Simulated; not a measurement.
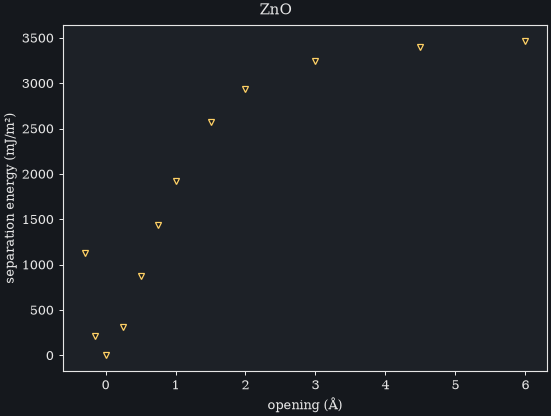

The figure shows the separation energy against opening for ZnO, space group P6_3mc (No. 186).

Structure:
```
CELL_PARAMETERS angstrom
-1.63974 -2.84011 0.00000
1.63974 -2.84011 0.00000
0.00000 0.00000 10.58626
ATOMIC_POSITIONS crystal
Zn 0.66667 0.66667 0.65520
Zn 0.66667 0.66667 0.15520
Zn 0.33333 0.33333 0.90520
Zn 0.33333 0.33333 0.40520
O 0.66667 0.66667 0.84475
O 0.66667 0.66667 0.34475
O 0.33333 0.33333 0.09475
O 0.33333 0.33333 0.59475
```

Computed with an electronic-structure code: rigid opening of a crystal across a plane by lengthening cell vector c along the normal, one cut a cell, unrelaxed, by plane-wave density functional theory with PAW datasets, free energies less that of the undisturbed cell; scalar-relativistic. Level: PBE, no spin polarisation.

- wave cutoff: 420 eV
- k mesh: 9×9×3
- occupations: Gaussian
- smearing width: 0.05 eV
- k shift: (0, 0, 0) (mesh steps)
- start: relaxed
- height of the cut: 0 (fraction of cell vector c)

From this curve and the settings, what does the calculation give for the traction and gap on the k mesh at the same points?

The traction goes from −97 GPa at opening −0.30 Å to 0 GPa at 6.00 Å, not monotonically, with a high of 23 GPa at 0.50 Å. The gap on the k mesh is closed at 8 of the 12 points and is largest, 0.744 eV, at 0.00 Å.

```csv
opening (Å),traction (GPa),gap on the k mesh (eV)
-0.30,-97,0.616
-0.15,-32,0.711
0.00,0,0.744
0.25,20,0.422
0.50,23,0.000
0.75,21,0.000
1.00,17,0.000
1.50,9,0.000
2.00,5,0.000
3.00,2,0.000
4.50,1,0.000
6.00,0,0.000
```

Keep in mind: gap closes along the scan on a mesh chosen for the insulator; no spin polarisation, a magnetic state may lie lower; odd k mesh can miss points on the zone edge.

Run times: 12 of the runs behind this (PBE single point; inputs of 8 atoms) needed 6.2 to 16 s of wall time each (median 9.5 s), on 2 threads of Arm Neoverse V2. Launch command: `dft run input.yaml --threads 2 --pin off --max-ram 5120MiB --backend cpu --events-out ev --progress --plain --runs-dir out`. The hosts were shared, and the program was a development build.
